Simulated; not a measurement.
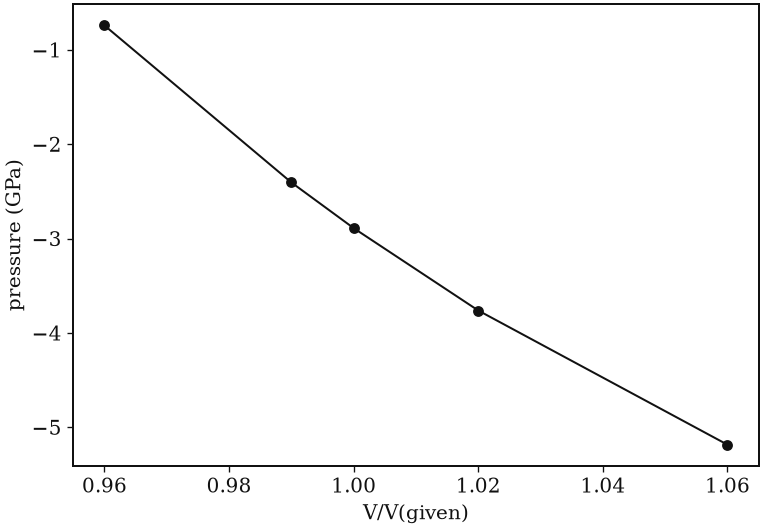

Computed with an electronic-structure code: periodic Kohn-Sham DFT of a crystal at fixed atoms, scaled to the stated factor times the given cell; pressure positive in compression. Level: PBEsol.

method frozen-core PAW; relativity scalar; k mesh 9×9×8; occupations Fermi–Dirac; smearing width 0.03 eV; wave cutoff 420 eV; PAW set soft_2.

The given structure:
```
CELL_PARAMETERS angstrom
1.87091 -5.55660 0.00000
1.87091 5.55660 0.00000
0.00000 0.00000 3.92404
ATOMIC_POSITIONS crystal
Ag 0.39656 0.60344 0.75000
Ag 0.60344 0.39656 0.25000
Cl 0.86545 0.13455 0.25000
Cl 0.13455 0.86545 0.75000
```

Figure. Pressure against V/V(given) for AgCl, space group Cmcm (No. 63).

V(given) is 20.40 Å³/atom.

The pressure falls from −0.742 GPa at V/V(given) 0.96 to −5.185 GPa at 1.06.

Note: PAW files made with PBE; field gradient without spin-orbit coupling on heavy atoms; small gap, it may come from the mesh; the volumes run don't bracket the minimum of the energy, so any equilibrium value is extrapolated; shape and atomic fractions are frozen while scaling, which makes layered, chain and framework solids too stiff.

Timing: 5 timed runs behind this (inputs of 4 atoms) took 17 to 42 s of wall time each (median 18 s), on one thread of Arm Neoverse V1 or Intel Xeon Platinum 8375C (Ice Lake). Launch command: `dft run input.yaml --threads 1 --pin off --max-ram 6144MiB --backend cpu --events-out ev --progress --plain --runs-dir out`. The hosts were shared with other jobs. The program was a development build.
